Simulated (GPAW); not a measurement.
# Fe (Fmmm) in GPAW: convergence with k mesh

Aim: find how far k mesh must go before the results for Fe settle, at PBE. This setting moves, with any that are tied to it; all else stays.

Program: GPAW 26.7.0. These are calculated values, not measurements. Logs are shortened: lines on timing, memory, paths and dates and some standing lists are left out, and cuts for length are marked. The log counts tension as positive stress, the text compression.

**1. The crystal as given**

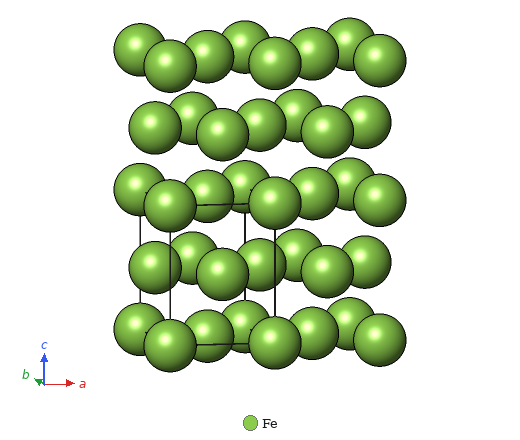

The structure, seen slightly off an axis (iron green).

**2. With k mesh 3 × 3 × 3**

The input, run.py:

```python
from ase.dft.bandgap import bandgap
from ase.io import read, write
from ase.units import GPa
from gpaw import GPAW, PW

atoms = read('POSCAR')
atoms.set_initial_magnetic_moments([3.0])

calc = GPAW(mode=PW(600),
            xc='PBE',
            kpts={'size': (3, 3, 3), 'gamma': True},
            occupations={'name': 'fermi-dirac', 'width': 0.05},
            nbands=12,
            convergence={'density': 1e-05, 'energy': 1e-05},
            maxiter=100,
            txt='gpaw.txt')
atoms.calc = calc
energy = atoms.get_potential_energy()
forces = atoms.get_forces()
stress = atoms.get_stress()
calc.write('gs.gpw')
write('result.traj', atoms)
print(f'Energy: {energy:.6f} eV')
print('Forces (eV/A):')
print(forces.round(4))
print('Stress (GPa):', (stress / GPa).round(3))
print('Moments:', calc.get_magnetic_moments().round(3))
print('Fermi level:', round(calc.get_fermi_level(), 4), 'eV')
print(f'Gap: {bandgap(calc)[0]:.4f} eV, direct: {bandgap(calc, direct=True)[0]:.4f} eV')
```

The input, POSCAR:

```
Fe
1.0
    0.0000000000      1.9417396906      1.9651051623
    1.4984397099      0.0000000000      1.9651051623
    1.4984397099      1.9417396906      0.0000000000
Fe
1
Direct
    0.0000000000      0.0000000000      0.0000000000
```

Potentials or basis: GPAW PAW data sets (gpaw-data 1.2.1), pw.

The run is started by

```sh
> OMP_NUM_THREADS=1 python run.py
```

Wall time 3 s (1 thread of Arm Neoverse V2, shared host); peak memory 0.13 GiB.

What came out:

```
Free energy            : -9.0272 eV
Pressure               : 19.2 GPa
Band gap on the k mesh : none (metal or under the smearing width)
Net moment             : 2.96 μB per cell
Site moments           : Fe +2.91 μB
```

**3. With k mesh 4 × 4 × 4**

run.py, as its differences from that of step 2:

```diff
@@ -10,3 +10,3 @@
             xc='PBE',
-            kpts={'size': (3, 3, 3), 'gamma': True},
+            kpts={'size': (4, 4, 4), 'gamma': True},
             occupations={'name': 'fermi-dirac', 'width': 0.05},
```

POSCAR is that of step 2.

Potentials or basis: GPAW PAW data sets (gpaw-data 1.2.1), pw.

The run is started by

```sh
> OMP_NUM_THREADS=1 python run.py
```

Wall time 30 s (1 thread of Arm Neoverse V2, shared host); peak memory 0.13 GiB.

What came out:

```
Free energy            : -9.0115 eV
Pressure               : -4.6 GPa
Band gap on the k mesh : none (metal or under the smearing width)
Net moment             : 1.97 μB per cell
Site moments           : Fe +1.95 μB
```

**4. With k mesh 5 × 5 × 5**

run.py, as its differences from that of step 3:

```diff
@@ -10,3 +10,3 @@
             xc='PBE',
-            kpts={'size': (4, 4, 4), 'gamma': True},
+            kpts={'size': (5, 5, 5), 'gamma': True},
             occupations={'name': 'fermi-dirac', 'width': 0.05},
```

POSCAR is that of step 3.

The run is started by

```sh
> OMP_NUM_THREADS=1 python run.py
```

Wall time 8.1 s (1 thread of Arm Neoverse V2, shared host); peak memory 0.13 GiB.

What came out:

```
Free energy            : -8.9621 eV
Pressure               : -0.4 GPa
Band gap on the k mesh : none (metal or under the smearing width)
Net moment             : 2.06 μB per cell
Site moments           : Fe +2.09 μB
```

**5. With k mesh 7 × 7 × 7**

run.py, as its differences from that of step 4:

```diff
@@ -10,3 +10,3 @@
             xc='PBE',
-            kpts={'size': (5, 5, 5), 'gamma': True},
+            kpts={'size': (7, 7, 7), 'gamma': True},
             occupations={'name': 'fermi-dirac', 'width': 0.05},
```

POSCAR is that of step 4.

The run is started by

```sh
> OMP_NUM_THREADS=1 python run.py
```

Wall time 14 s (1 thread of Arm Neoverse V2, shared host); peak memory 0.14 GiB.

It converged, with:

```yaml
Free_energy: -9.0180 eV
Pressure: 1.4 GPa
Band_gap_on_the_k_mesh: none (metal or under the smearing width)
Net_moment: 2.20 μB per cell
Site_moments: Fe +2.23 μB
```

**6. With k mesh 8 × 8 × 8**

run.py, as its differences from that of step 5:

```diff
@@ -10,3 +10,3 @@
             xc='PBE',
-            kpts={'size': (7, 7, 7), 'gamma': True},
+            kpts={'size': (8, 8, 8), 'gamma': True},
             occupations={'name': 'fermi-dirac', 'width': 0.05},
```

POSCAR is that of step 5.

Potentials or basis: GPAW PAW data sets (gpaw-data 1.2.1), pw.

The run is started by

```sh
> OMP_NUM_THREADS=1 python run.py
```

Run time: 18 s. Hardware: 1 thread of Arm Neoverse V2, shared host; peak memory 0.14 GiB.

It converged, with:

- Free energy: -9.0007 eV
- Pressure: 2.7 GPa
- Band gap on the k mesh: none (metal or under the smearing width)
- Net moment: 2.24 μB per cell
- Site moments: Fe +2.28 μB

**7. With k mesh 10 × 10 × 10**

run.py, as its differences from that of step 6:

```diff
@@ -10,3 +10,3 @@
             xc='PBE',
-            kpts={'size': (8, 8, 8), 'gamma': True},
+            kpts={'size': (10, 10, 10), 'gamma': True},
             occupations={'name': 'fermi-dirac', 'width': 0.05},
```

POSCAR is that of step 6.

The run is started by

```sh
> OMP_NUM_THREADS=1 python run.py
```

Wall time 30 s (1 thread of Arm Neoverse V2, shared host); peak memory 0.16 GiB.

Results (log left out):

```yaml
Free_energy: -9.0163 eV
Pressure: 0.8 GPa
Band_gap_on_the_k_mesh: none (metal or under the smearing width)
Net_moment: 2.16 μB per cell
Site_moments: Fe +2.20 μB
```

**8. With k mesh 12 × 12 × 12**

run.py, as its differences from that of step 7:

```diff
@@ -10,3 +10,3 @@
             xc='PBE',
-            kpts={'size': (10, 10, 10), 'gamma': True},
+            kpts={'size': (12, 12, 12), 'gamma': True},
             occupations={'name': 'fermi-dirac', 'width': 0.05},
```

POSCAR is that of step 7.

The run is started by

```sh
> OMP_NUM_THREADS=1 python run.py
```

Run time: 49 s. Hardware: 1 thread of Arm Neoverse V2, shared host; peak memory 0.19 GiB.

The run converged. Its results:

```yaml
Free_energy: -9.0158 eV
Pressure: 2.0 GPa
Band_gap_on_the_k_mesh: none (metal or under the smearing width)
Net_moment: 2.22 μB per cell
Site_moments: Fe +2.26 μB
```

**9. With k mesh 14 × 14 × 14**

run.py, as its differences from that of step 8:

```diff
@@ -10,3 +10,3 @@
             xc='PBE',
-            kpts={'size': (12, 12, 12), 'gamma': True},
+            kpts={'size': (14, 14, 14), 'gamma': True},
             occupations={'name': 'fermi-dirac', 'width': 0.05},
```

POSCAR is that of step 8.

Potentials or basis: GPAW PAW data sets (gpaw-data 1.2.1), pw.

The run is started by

```sh
> OMP_NUM_THREADS=1 python run.py
```

Wall time 75 s (1 thread of Arm Neoverse V2, shared host); peak memory 0.23 GiB.

The run converged. Its results:

```
Free energy            : -9.0134 eV
Pressure               : 1.4 GPa
Band gap on the k mesh : none (metal or under the smearing width)
Net moment             : 2.19 μB per cell
Site moments           : Fe +2.23 μB
```

**10. With k mesh 17 × 17 × 17**

run.py, as its differences from that of step 9:

```diff
@@ -10,3 +10,3 @@
             xc='PBE',
-            kpts={'size': (14, 14, 14), 'gamma': True},
+            kpts={'size': (17, 17, 17), 'gamma': True},
             occupations={'name': 'fermi-dirac', 'width': 0.05},
```

POSCAR is that of step 9.

Potentials or basis: GPAW PAW data sets (gpaw-data 1.2.1), pw.

The run is started by

```sh
> OMP_NUM_THREADS=1 python run.py
```

gpaw.txt:

```text
__  _  _
 | _ |_)|_||  |
 |__||  | ||/\| - 26.7.0

Input parameters:
  mode=PW(ecut=600.0),
  convergence={'density': 1e-05, 'energy': 1e-05},
  kpts=MonkhorstPack(size=(17, 17, 17), gamma=True),
  maxiter=100,
  nbands=12,
  occupations=Occupations(name='fermi-dirac', width=0.05),
  xc=XC(name='PBE')

Diagonalizing LCAO Hamiltonian
Converting LCAO to pw mode

       Fe

Atoms  # Å, Bohr magnetons
|   | symbol |        x |        y |        z |    initial magnetic moments |
|---|--------|----------|----------|----------|-----------------------------|
| 0 |     Fe | 0.000000 | 0.000000 | 0.000000 | ( 0.0000,  0.0000,  3.0000) |

Unit cell  # Å
| periodic |        x |        y |        z |  lengths |    angles |
|----------|----------|----------|----------|----------|-----------|
|      yes | 0.000000 | 1.941740 | 1.965105 | 2.762606 | 68.256930 |
|      yes | 1.498440 | 0.000000 | 1.965105 | 2.471226 | 56.189817 |
|      yes | 1.498440 | 1.941740 | 0.000000 | 2.452687 | 55.553253 |

Number of symmetries: 8
Symmetry operations  # r_c * U_cc + t_c -> r_c
|   | kind |            matrix            |
|---|------|------------------------------|
| 0 |  σ   |  1, 0, 0,  1, 0,-1,  1,-1, 0 |
| 1 |  E   |  1, 0, 0,  0, 1, 0,  0, 0, 1 |
| 2 |  C2  |  0, 1,-1,  1, 0,-1,  0, 0,-1 |
| 3 |  σ   |  0, 1,-1,  0, 1, 0, -1, 1, 0 |
| 4 |  C2  |  0,-1, 1,  0,-1, 0,  1,-1, 0 |
| 5 |  σ   |  0,-1, 1, -1, 0, 1,  0, 0, 1 |
| 6 |  i   | -1, 0, 0,  0,-1, 0,  0, 0,-1 |
| 7 |  C2  | -1, 0, 0, -1, 0, 1, -1, 1, 0 |

BZ-sampling:
  Number of BZ points: 4913
  Number of IBZ points: 729

  Monkhorst-Pack size: [17, 17, 17]
  Monkhorst-Pack shift: [0, 0, 0]

K-points  # in reciprocal-cell coordinates
|     |                                coordinates |     weight |
|-----|--------------------------------------------|------------|
|   0 | (  0.00000000,   0.00000000,   0.00000000) | 0.00020354 |
|   1 | (  0.00000000,   0.05882353,   0.05882353) | 0.00040708 |
|   2 | (  0.00000000,   0.11764706,   0.11764706) | 0.00040708 |
|   3 | (  0.00000000,   0.17647059,   0.17647059) | 0.00040708 |
|   4 | (  0.00000000,   0.23529412,   0.23529412) | 0.00040708 |
|   5 | (  0.00000000,   0.29411765,   0.29411765) | 0.00040708 |
|   6 | (  0.00000000,   0.35294118,   0.35294118) | 0.00040708 |
|   7 | (  0.00000000,   0.41176471,   0.41176471) | 0.00040708 |
|   8 | (  0.00000000,   0.47058824,   0.47058824) | 0.00040708 |
|   9 | (  0.05882353,  -0.47058824,  -0.47058824) | 0.00081417 |
| ... |                                            |            |
| 728 | (  0.47058824,   0.47058824,   0.47058824) | 0.00162833 |

Plane wave coefficients: 396
Cutoff: 600.0 eV

Spin-components: 2 (collinear spins)
Bands:           12
Projectors:      6
Spin-degeneracy: 1
Datatype:        complex128

Parallelization:
  kpt:    1
  domain: 1
  band:   1

Density:
  Valence electrons: 8.0
  Components: 2
  Grid points: [16 16 16]
  Charge: 0.0  # |e|

Potential:
  Grid points: [16 16 16]

species:
  Fe:
    name:    Iron
    Z:       26.0
    valence: 8
    core:    18
    charge:  0.0  # [|e|]
    compensation charges:
      type: gauss
      rc: 0.33  # [Å]
      lmax: 2
    cutoffs:
      filter: 2.06  # [Å]
      core: 2.67  # [Å]
    projectors
    | kind |    occ | energy [eV] | rcut [Å] |
    |------|--------|-------------|----------|
    |   4s |  2.000 |      -5.291 |    1.164 |
    |   4p |  0.000 |      -1.326 |    1.058 |
    |   3d |  6.000 |      -7.505 |    1.058 |
    |    s |        |      21.920 |    1.164 |
    |    p |        |      25.885 |    1.058 |
    |    d |        |      19.706 |    1.058 |

    Using partial waves for Fe as LCAO basis

Reference energy: -34619.454600  # eV

eigensolver:
  PPCG
  Converge bands: occupied
  niter=2

density mixing:
  MSR1-Mixer
  Pratt-step length: 0.05
  Maximum mixing coefficient: 0.75
  Old densities: 10
  SVD Regularization: 0.005
  Good broyden scale: 1.0
  Trust region scale: 1.0
  Backstep threshold: 4.0
  History deletion threshold: 6.0
  Fourier metric: weight=20.0, sigma=0.015

occupation numbers:
  Fermi-Dirac:
    width: 0.0500  # eV

poisson solver:
  ecut: 4800.0  # eV

xc functional:
[... 7 lines left out ...]

SCF iterations
|iter     | |      energy | eigst |  dens |  magmom |
|---------|-|-------------|-------|-------|---------|
|iter:   1| |   -8.879226 | +0.12 |       |  +3.0053|
|iter:   2| |   -8.877123 | -2.12 | -0.93 |  +2.9753|
|iter:   3| |   -8.944248 | -2.37 | -0.97 |  +2.6977|
|iter:   4| |   -8.983230 | -3.06 | -1.29 |  +2.5366|
|iter:   5| |   -9.008233 | -2.82 | -1.46 |  +2.2786|
|iter:   6| |   -9.009878 | -4.32 | -2.12 |  +2.2251|
|iter:   7| |   -9.010072 | -4.33 | -2.30 |  +2.1974|
|iter:   8| |   -9.010086 | -6.06 | -2.98 |  +2.1970|
|iter:   9| |   -9.010095c| -6.05 | -3.27 |  +2.2001|
|iter:  10| |   -9.010095c| -8.03c| -4.19 |  +2.2002|
|iter:  11| |   -9.010095c| -7.57c| -4.59 |  +2.2003|
|iter:  12| |   -9.010095c| -8.72c| -5.36c|  +2.2003|

Converged in 12 steps
Energy contributions relative to reference atoms: (reference = -34619.454600)

Energy contributions:
  Kinetic:           7.807432
  Coulomb:          -6.571795
  Zero:              0.072457
  External:          0.000000
  Xc:              -10.314434
  Entropy:          -0.007509
  Spinorbit:         0.000000
  ----------------------------
  Free energy:      -9.013849
  Extrapolated:     -9.010095

dipole moment: (-7.345019, -9.517978, -9.632510)  # |e|*Ang

Total magnetic moment: (0.000000, 0.000000, 2.200275)

Local magnetic moments
|        x |        y |        z |
|----------|----------|----------|
| 0.000000 | 0.000000 | 2.236926 |  # Fe   0

Fermi level: 10.046
Eigenvalues  # (at kpt = [0.000, 0.000, 0.000])
| band index |      eig [eV] | occ [0-1] |      eig [eV] | occ [0-1] |
|------------|---------------|-----------|---------------|-----------|
|          0 |         1.521 |     1.000 |         1.679 |     1.000 |
|          1 |         7.604 |     1.000 |         9.439 |     1.000 |
|          2 |         7.694 |     1.000 |         9.581 |     1.000 |
|          3 |         8.018 |     1.000 |        10.092 |     0.283 |
|          4 |         8.711 |     1.000 |        11.360 |     0.000 |
|          5 |         9.095 |     1.000 |        11.979 |     0.000 |
|          6 |        33.812 |     0.000 |        33.465 |     0.000 |
|          7 |        35.252 |     0.000 |        35.017 |     0.000 |
|          8 |        35.394 |     0.000 |        35.314 |     0.000 |
|          9 |        35.493 |     0.000 |        37.162 |     0.000 |
|         10 |        35.539 |     0.000 |        37.163 |     0.000 |
|         11 |        35.654 |     0.000 |        37.181 |     0.000 |

No gap
No difference between direct/indirect transitions

Forces  # eV/Ang
|       x |       y |        z |
|---------|---------|----------|
| 0.00000 | 0.00000 | -0.00000 |  # Fe   0

Stress tensor  # eV/Ang^3
|        x |         y |         z |
|----------|-----------|-----------|
| 0.024122 |  0.000000 |  0.000000 |
| 0.000000 | -0.033458 | -0.000000 |
| 0.000000 | -0.000000 | -0.019192 |

# Writing to gs.gpw (mode='')
```

stdout:

```text
<dir> UserWarning: Initial realspace grid (16,14,14) inconsistent with symmetries.
  warnings.warn(
<dir> UserWarning: Using symmetrized grid: (16,16,16).

  warnings.warn('Using symmetrized grid: ({},{},{}).\n'.format(*N_c))
Energy: -9.010095 eV
Forces (eV/A):
[[ 0.  0. -0.]]
Stress (GPa): [ 3.865 -5.361 -3.075 -0.     0.     0.   ]
Moments: [2.237]
Fermi level: 10.0458 eV
Gap: 0.0000 eV, direct: 0.0000 eV
```

It took 2.1 min on 1 thread of Arm Neoverse V2, shared host; peak memory 0.3 GiB.

What came out:

```yaml
Free_energy: -9.0138 eV
Pressure: 1.5 GPa
Band_gap_on_the_k_mesh: none (metal or under the smearing width)
Net_moment: 2.20 μB per cell
Site_moments: Fe +2.24 μB
```

**11. Result**

```tsv
k mesh	energy less the tightest run, at zero smearing (meV/atom)	pressure (GPa)	largest site moment (μB)	SCF cycles	CPU time (s)	peak memory (GiB)
3 × 3 × 3	-13.52	19.17	2.91	11	3	0.13
4 × 4 × 4	1.60	-4.56	1.95	95	30	0.13
5 × 5 × 5	53.79	-0.42	2.09	16	8.1	0.13
7 × 7 × 7	-3.79	1.39	2.23	13	14	0.14
8 × 8 × 8	14.53	2.71	2.28	12	18	0.14
10 × 10 × 10	-2.59	0.78	2.20	12	30	0.16
12 × 12 × 12	-1.97	2.00	2.26	12	49	0.19
14 × 14 × 14	0.72	1.37	2.23	12	75	0.23
17 × 17 × 17	0.00	1.52	2.24	12	120	0.3
```

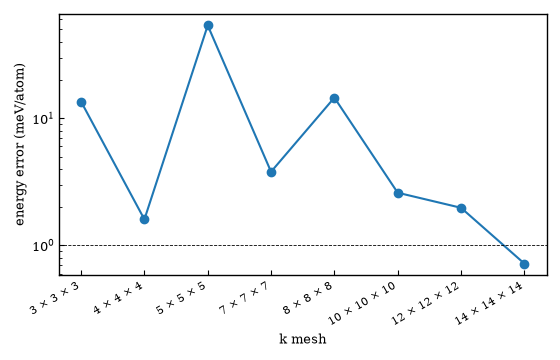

Size of the energy error against the tightest run, which is left out; errors under 0.01 meV/atom are drawn at 0.01, and the dashed line marks 1 meV/atom.

Against the tightest run, the energy stays within 1 meV/atom from 14 × 14 × 14 on; the largest site moment stays within 0.02 μB from 14 × 14 × 14 on. Not settled before the last step: the pressure (to 0.1 GPa). Meshes of other sizes hit other points, so gaps and Fermi surfaces needn't settle smoothly. The tightest run that finished is the yardstick and may itself not be fully converged.
